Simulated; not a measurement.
## What a change does: single-point calculation on Sr2IrO4

System: Sr2IrO4 (I4/mmm, 7 atoms in the cell).
Method of the first run: DFT PBE, scalar-relativistic, plane waves, PAW, spin-polarised.

The structure derives from a Materials Project entry. Text and figures count atoms from 1; the logs count them from 0 in places.

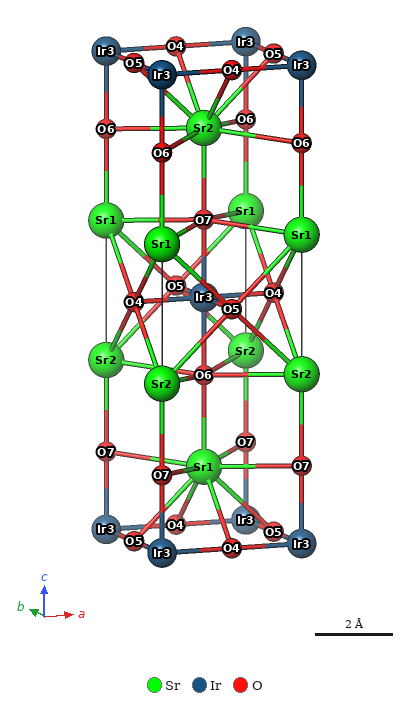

Fig. 1: The structure (ball-and-stick view of the cell 2 times as large as that of the calculation, set on its symmetry axes, seen slightly off an axis; atoms are numbered from 1 in the order of the input).

**Input file, the first run**
```yaml
crystal:
  lattice:
    - [0.0, -3.9160361228, 0.0]
    - [3.9160361228, 0.0, 0.0]
    - [-1.9580180614, 1.9580180614, 6.3201697511]
  atoms:
    - { symbol: Sr, position: [0.64585507, 0.64585507, 0.29171014] }
    - { symbol: Sr, position: [0.35414493, 0.35414493, 0.70828986] }
    - { symbol: Ir, position: [0.0, 0.0, 0.0], spin: 1.0 }
    - { symbol: O, position: [0.0, 0.5, 0.0] }
    - { symbol: O, position: [0.5, 0.0, 0.0] }
    - { symbol: O, position: [0.83741106, 0.83741106, 0.67482212] }
    - { symbol: O, position: [0.16258894, 0.16258894, 0.32517788] }
magnetization:
  spin_polarized: true
basis:
  ecutwfc: 420
  fft_grid_basis: typed
kpoints:
  mp_grid: { grid: [8, 8, 8] }
hamiltonian:
  xc: pbe
scf:
  occupations: { method: gaussian, width: 0.05 }
output:
  forces: true
  stress: true
  eigenvalues: true
  bader: true
  write_density: true
  volumetric_format: npy
  populations: true
  elf: true
```

Launched with:
```bash
dft run input.yaml --threads 2 --pin off --max-ram 4096MiB --backend cpu --events-out ev --progress --plain --runs-dir out
```

Hardware: 2 threads of AMD EPYC (Zen 3), 189 GiB of memory available, shared host.

**Output, shortened to warnings, some set-up lines, iterations and results (the first run)**
```
Basis set: ecut = 420 eV, 1913 PW (Γ), exchange–correlation on 54×54×96 points (8 copies of the dense FFT grid, shifted against one another)
Symmetry: 16 space group operations
k-points: 59 of 512
Initial density: superposition of atomic densities (chi_scale 0.1, normalization cell, long waves kept (reshape's long-wave potential 0.25 eV rms))
[...]
SCF iter   1: F=—  HF=-21302.262654 eV  |F-HF|=—  |Δ(HF+E_count)|=         —  Δρ=6.02e-2 (↑6.02e-2 ↓4.45e-2)  dr2=2.85e1  dr2_m=1.27e-1  M=0.381 μB ∫|m|=0.438 μB  β_m=0.30  …
SCF iter   2: F=—  HF=-21300.115050 eV  |F-HF|=—  |Δ(HF+E_count)|=    2.15e0  Δρ=4.03e-2 (↑4.03e-2 ↓2.99e-2)  dr2=1.32e1  dr2_m=6.28e-2  M=0.412 μB ∫|m|=0.441 μB  β_m=0.57  …
SCF iter   3: F=—  HF=-21297.430584 eV  |F-HF|=—  |Δ(HF+E_count)|=    2.68e0  Δρ=1.23e-2 (↑1.22e-2 ↓1.23e-2)  dr2=1.87e0  dr2_m=8.52e-3  M=0.324 μB ∫|m|=0.339 μB  β_m=0.66  …
SCF iter   4: F=—  HF=-21297.173321 eV  |F-HF|=—  |Δ(HF+E_count)|=   2.57e-1  Δρ=7.54e-3 (↑7.12e-3 ↓7.54e-3)  dr2=3.32e-1  dr2_m=2.80e-3  M=0.305 μB ∫|m|=0.316 μB  β_m=0.75  …
SCF iter   5: F=—  HF=-21297.125246 eV  |F-HF|=—  |Δ(HF+E_count)|=   4.81e-2  Δρ=3.89e-3 (↑3.89e-3 ↓3.87e-3)  dr2=9.66e-2  dr2_m=6.11e-4  M=0.261 μB ∫|m|=0.273 μB  β_m=0.80  …
[... 7 lines ...]
SCF iter  13: F=—  HF=-21297.105575 eV  |F-HF|=—  |Δ(HF+E_count)|=   2.84e-7  Δρ=1.73e-5 (↑1.73e-5 ↓1.40e-5)  dr2=1.25e-7  dr2_m=1.92e-7  M=0.287 μB ∫|m|=0.296 μB  β_m=1.00  …
SCF iter  14: F=—  HF=-21297.105576 eV  |F-HF|=—  |Δ(HF+E_count)|=   1.72e-7  Δρ=8.38e-6 (↑5.95e-6 ↓8.38e-6)  dr2=1.05e-7  dr2_m=1.71e-8  M=0.289 μB ∫|m|=0.298 μB  β_m=1.00  …
SCF iter  15: F=—  HF=-21297.105576 eV  |F-HF|=—  |Δ(HF+E_count)|=   1.05e-8  Δρ=1.57e-6 (↑1.57e-6 ↓1.32e-6)  dr2=6.02e-9  dr2_m=5.13e-10  M=0.290 μB ∫|m|=0.299 μB  β_m=1.00  …
SCF iter  16: F=-21297.105576 eV  HF=-21297.105576 eV  |F-HF|=2.36e-10  |Δ(HF+E_count)|=   3.65e-9  Δρ=5.79e-7 (↑5.79e-7 ↓5.07e-7)  dr2=9.43e-10  dr2_m=3.64e-11  M=0.290 μB …
SCF 1 converged in 16 iterations: F = -21297.105576 eV  dr2 = 9.43e-10
SCF converged after 16 iterations
Magnetization: 0.2903 μB (30.6451 up, 30.3549 down)
Absolute magnetization: 0.2997 μB (∫|ρ↑−ρ↓|, with the PAW one-centre terms)
Spin contamination: 0.0003 ħ² per cell (⟨S²⟩ above its minimum at these occupations)
Per-site moments (μB) at R_I (Å): [(0.0007529275738597441, 0.9987997582530117), (0.0007529275738597336, 0.9987997582530117), (0.13168216461042107, 0.8076824503275001), (0.036535611667471594, 0.8076824503275001), (0.03653561166747142, 0.8076824503275001), (0.006543092054346013, 0.8477615028724156), …
Free energy (F): -21297.105576 eV
Harris-Foulkes:  -21297.105576 eV  (|F-HF|=2.36e-10)
Internal energy: -21297.100971 eV  (E = F + TS)
E sigma→0 (E₀):  -21297.103274 eV
Entropy (-TS):   -0.004604 eV (-0.658 meV/atom)
Fermi energy:    11.789208 eV
--- Per-component energies (eV) ---
  E_band       = -364.264469
  E_kinetic    = 1818.224387
  E_local      = -4956.236499  (includes V_loc(G=0)·N_el)
  E_nonlocal   = 669.471224
  E_hartree    = 1781.546644
  E_xc         = -911.956414
  E_vxc        = -1003.819016  (∫ρ·V_xc dr)
  E_paw        = -15244.502886  (= ΣΔE_a)
  E_vpaw       = -455.007406  (= ΣTr[D̂ρ^β])
  E_aug_tail   = 0.009824  (compensation charges beyond the density's cutoff)
  E_ewald      = -4453.657252
  E_smearing   = -0.004604  (= −TS)
  E_closure    = -0.000000  (closes the sum)
  Σ components = -21297.105576   (vs F -21297.105576, Δ=0.00e0)
--- Forces (eV/Å), atoms counted from 1 ---
  atom   1  Sr     0.00000000     0.00000000     0.09715075
  atom   2  Sr     0.00000000     0.00000000    -0.09715075
  atom   3  Ir    -0.00000000     0.00000000     0.00000000
  atom   4  O      0.00000000     0.00000000     0.00000000
  atom   5  O      0.00000000    -0.00000000     0.00000000
  atom   6  O      0.00000000     0.00000000    -0.19304163
  atom   7  O      0.00000000     0.00000000     0.19304163
  max |Σ_I F_I| component: 2.78e-17 eV/Å
--- Stress (GPa, compression-positive) ---
        3.224487       0.000000       0.000000
        0.000000       3.224487       0.000000
        0.000000       0.000000       3.186992
  P = ⅓ Tr σ = 3.2120 GPa (32.120 kbar)
--- Löwdin populations: 7 sites ---
  site symbol       q [e]    m [muB]
     0     Sr      8.3169     0.0021
     1     Sr      8.3169     0.0021
     2     Ir     15.6134     0.1730
     3      O      6.9063     0.0452
     4      O      6.9063     0.0452
     5      O      7.1212     0.0099
     6      O      7.1212     0.0099
  spilling = 0.011440 (of n_electrons = 61.000000)
--- Bader charges: 7 sites ---
  site symbol  charge [e]  shift [e]    m [muB]
     0     Sr      1.5570     0.0001     0.0021
     1     Sr      1.5570     0.0001     0.0021
[...]
```

The input of the second run differs as follows (lines with − go, lines with + come):
```diff
-    - { symbol: Ir, position: [0.0, 0.0, 0.0], spin: 1.0 }
-    - { symbol: O, position: [0.0, 0.5, 0.0] }
-    - { symbol: O, position: [0.5, 0.0, 0.0] }
-    - { symbol: O, position: [0.83741106, 0.83741106, 0.67482212] }
-    - { symbol: O, position: [0.16258894, 0.16258894, 0.32517788] }
+    - { symbol: Ir, position: [0.0, 0.0, 0.0], spin: 0.13 }
+    - { symbol: O, position: [0.0, 0.5, 0.0], spin: 0.04 }
+    - { symbol: O, position: [0.5142344864, 0.0231888143, 0.0088369784], spin: 0.04 }
+    - { symbol: O, position: [0.83741106, 0.83741106, 0.67482212], spin: 0.01 }
+    - { symbol: O, position: [0.16258894, 0.16258894, 0.32517788], spin: 0.01 }
-  elf: true
```

How does the second run compare with the first run?

With the same functional and potentials, the second run lies 3.6 meV per atom higher. The net moment of the cell goes from 0.29 to 0.37 μB. The pressure goes from 3.21 to 3.39 GPa. The largest force goes from 0.193 to 1.011 eV/Å. The number of SCF iterations is the same. The irreducible k-points go from 59 to 260. On the same kind of shared host the second run took about 4.1 times as long.

**Output, shortened to warnings, some set-up lines, iterations and results (the second run)**
```
Basis set: ecut = 420 eV, 1913 PW (Γ), exchange–correlation on 54×54×96 points (8 copies of the dense FFT grid, shifted against one another)
Symmetry: 1 space group operations
k-points: 260 of 512 (time reversal used)
Initial density: superposition of atomic densities (chi_scale 0.1, normalization cell, long waves kept (reshape's long-wave potential 0.25 eV rms))
[...]
SCF iter   1: F=—  HF=-21298.320337 eV  |F-HF|=—  |Δ(HF+E_count)|=         —  Δρ=5.83e-2 (↑5.83e-2 ↓5.73e-2)  dr2=3.71e1  dr2_m=3.17e-3  M=0.166 μB ∫|m|=0.175 μB  β_m=0.30  …
SCF iter   2: F=—  HF=-21295.556351 eV  |F-HF|=—  |Δ(HF+E_count)|=    2.76e0  Δρ=3.54e-2 (↑3.54e-2 ↓3.39e-2)  dr2=1.61e1  dr2_m=1.24e-3  M=0.119 μB ∫|m|=0.124 μB  β_m=0.52  …
SCF iter   3: F=—  HF=-21296.596884 eV  |F-HF|=—  |Δ(HF+E_count)|=    1.04e0  Δρ=1.48e-2 (↑1.48e-2 ↓1.41e-2)  dr2=1.80e0  dr2_m=2.28e-3  M=0.192 μB ∫|m|=0.195 μB  β_m=0.73  …
SCF iter   4: F=—  HF=-21296.921600 eV  |F-HF|=—  |Δ(HF+E_count)|=   3.25e-1  Δρ=6.88e-3 (↑6.42e-3 ↓6.88e-3)  dr2=1.47e-1  dr2_m=1.98e-3  M=0.207 μB ∫|m|=0.216 μB  β_m=0.85  …
SCF iter   5: F=—  HF=-21297.087307 eV  |F-HF|=—  |Δ(HF+E_count)|=   1.66e-1  Δρ=2.39e-3 (↑2.39e-3 ↓2.24e-3)  dr2=3.88e-2  dr2_m=1.38e-4  M=0.213 μB ∫|m|=0.220 μB  β_m=0.91  …
[... 7 lines ...]
SCF iter  13: F=—  HF=-21297.080551 eV  |F-HF|=—  |Δ(HF+E_count)|=   3.03e-7  Δρ=8.15e-6 (↑8.15e-6 ↓7.17e-6)  dr2=1.94e-7  dr2_m=3.18e-9  M=0.366 μB ∫|m|=0.376 μB  β_m=0.97  …
SCF iter  14: F=—  HF=-21297.080551 eV  |F-HF|=—  |Δ(HF+E_count)|=   1.16e-7  Δρ=2.78e-6 (↑2.78e-6 ↓1.84e-6)  dr2=1.81e-8  dr2_m=1.38e-9  M=0.365 μB ∫|m|=0.376 μB  β_m=0.98  …
SCF iter  15: F=—  HF=-21297.080551 eV  |F-HF|=—  |Δ(HF+E_count)|=   1.31e-8  Δρ=9.00e-7 (↑7.00e-7 ↓9.00e-7)  dr2=1.83e-9  dr2_m=1.43e-10  M=0.366 μB ∫|m|=0.376 μB  β_m=0.99  …
SCF iter  16: F=-21297.080551 eV  HF=-21297.080551 eV  |F-HF|=1.71e-10  |Δ(HF+E_count)|=   1.35e-9  Δρ=3.66e-7 (↑3.66e-7 ↓3.33e-7)  dr2=3.60e-10  dr2_m=6.59e-12  M=0.366 μB …
SCF 1 converged in 16 iterations: F = -21297.080551 eV  dr2 = 3.60e-10
SCF converged after 16 iterations
Magnetization: 0.3656 μB (30.6828 up, 30.3172 down)
Absolute magnetization: 0.3767 μB (∫|ρ↑−ρ↓|, with the PAW one-centre terms)
Spin contamination: 0.0003 ħ² per cell (⟨S²⟩ above its minimum at these occupations)
Per-site moments (μB) at R_I (Å): [(0.0010668225352746215, 0.9987997582530117), (0.0008221980159159695, 0.9987997582530117), (0.16327048558602025, 0.7927411955021427), (0.04518624279813727, 0.8076824503275001), (0.04503567287045836, 0.7927411955021427), (0.008160595766542862, 0.8477615028724156), …
Free energy (F): -21297.080551 eV
Harris-Foulkes:  -21297.080551 eV  (|F-HF|=1.71e-10)
Internal energy: -21297.076238 eV  (E = F + TS)
E sigma→0 (E₀):  -21297.078394 eV
Entropy (-TS):   -0.004314 eV (-0.616 meV/atom)
Fermi energy:    11.780584 eV
--- Per-component energies (eV) ---
  E_band       = -364.204075
  E_kinetic    = 1818.342946
  E_local      = -4956.658114  (includes V_loc(G=0)·N_el)
  E_nonlocal   = 669.504856
  E_hartree    = 1781.744579
  E_xc         = -911.993751
  E_vxc        = -1003.867800  (∫ρ·V_xc dr)
  E_paw        = -15244.514400  (= ΣΔE_a)
  E_vpaw       = -455.024941  (= ΣTr[D̂ρ^β])
  E_aug_tail   = 0.009835  (compensation charges beyond the density's cutoff)
  E_ewald      = -4453.512188
  E_smearing   = -0.004314  (= −TS)
  E_closure    = -0.000000  (closes the sum)
  Σ components = -21297.080551   (vs F -21297.080551, Δ=0.00e0)
--- Forces (eV/Å), atoms counted from 1 ---
  atom   1  Sr     0.06478396     0.00261386     0.12549266
  atom   2  Sr     0.03233790     0.00163739    -0.09851501
  atom   3  Ir    -0.08197879    -0.93166691     0.00110708
  atom   4  O      0.11316243    -0.06259196    -0.03924656
  atom   5  O     -0.10628342     1.00194155    -0.08213339
  atom   6  O     -0.00982918     0.00232845    -0.14216775
  atom   7  O     -0.01219674    -0.01426260     0.23545593
  max |Σ_I F_I| component: 7.03e-6 eV/Å
--- Stress (GPa, compression-positive) ---
        3.212679       0.038220       0.071356
        0.038220       3.661663       0.036303
        0.071356       0.036303       3.300751
  P = ⅓ Tr σ = 3.3917 GPa (33.917 kbar)
--- Löwdin populations: 7 sites ---
  site symbol       q [e]    m [muB]
     0     Sr      8.3173     0.0027
     1     Sr      8.3163     0.0025
     2     Ir     15.6148     0.2208
     3      O      6.9054     0.0561
     4      O      6.9058     0.0564
     5      O      7.1212     0.0122
     6      O      7.1208     0.0110
  spilling = 0.011450 (of n_electrons = 61.000000)
--- Bader charges: 7 sites ---
  site symbol  charge [e]  shift [e]    m [muB]
     0     Sr      1.5567     0.0001     0.0029
     1     Sr      1.5569     0.0001     0.0024
[...]
```

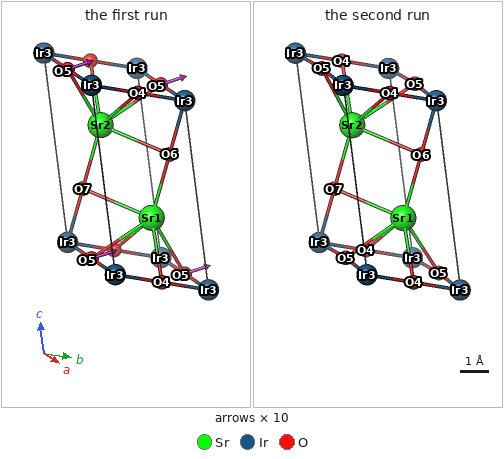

Fig. 2: The two input geometries at one scale (ball-and-stick view of the cell of the calculation, seen slightly off an axis). The pink arrows on the first give the shifts of the atoms relative to the cell, magnified 10 times. The largest move is that of O5, 0.10 Å. Sr and Ir stay in place. The cell doesn't change. Among the contacts that change: Sr2–O5 2.689 → 2.781 Å, Sr1–O5 2.689 → 2.598 Å, Ir3–O5 1.958 → 1.999 Å.

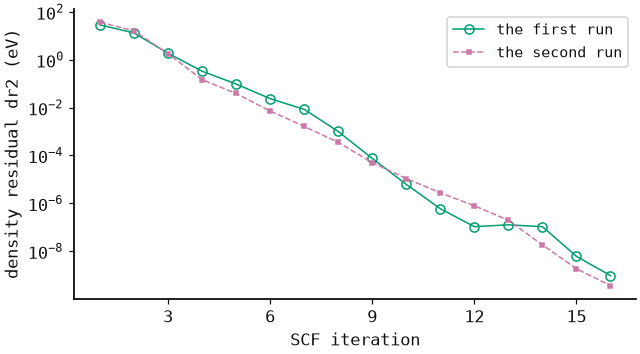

Fig. 3: Convergence of the two runs: density residual dr2 against the SCF iteration. The first run takes 16 iterations in all, and the second run takes 16.

**The two runs side by side**

```tsv
quantity	the first run	the second run
outcome	converged	converged
free energy per atom (eV)	−3042.4437	−3042.4401
energy per atom, smearing taken to zero (eV)	−3042.4433	−3042.4398
gap on the mesh (eV)	0.00	0.00
net moment of the cell (μB)	0.29	0.37
absolute moment of the cell (μB)	0.30	0.38
pressure (GPa)	3.21	3.39
largest force (eV/Å)	0.193	1.011
SCF iterations	16	16
irreducible k-points	59	260
plane waves at Γ	1913	1913
wall time (shared host)	2.2 min	9 min
```

For both runs: Spin–orbit coupling is left out, which matters for Ir.
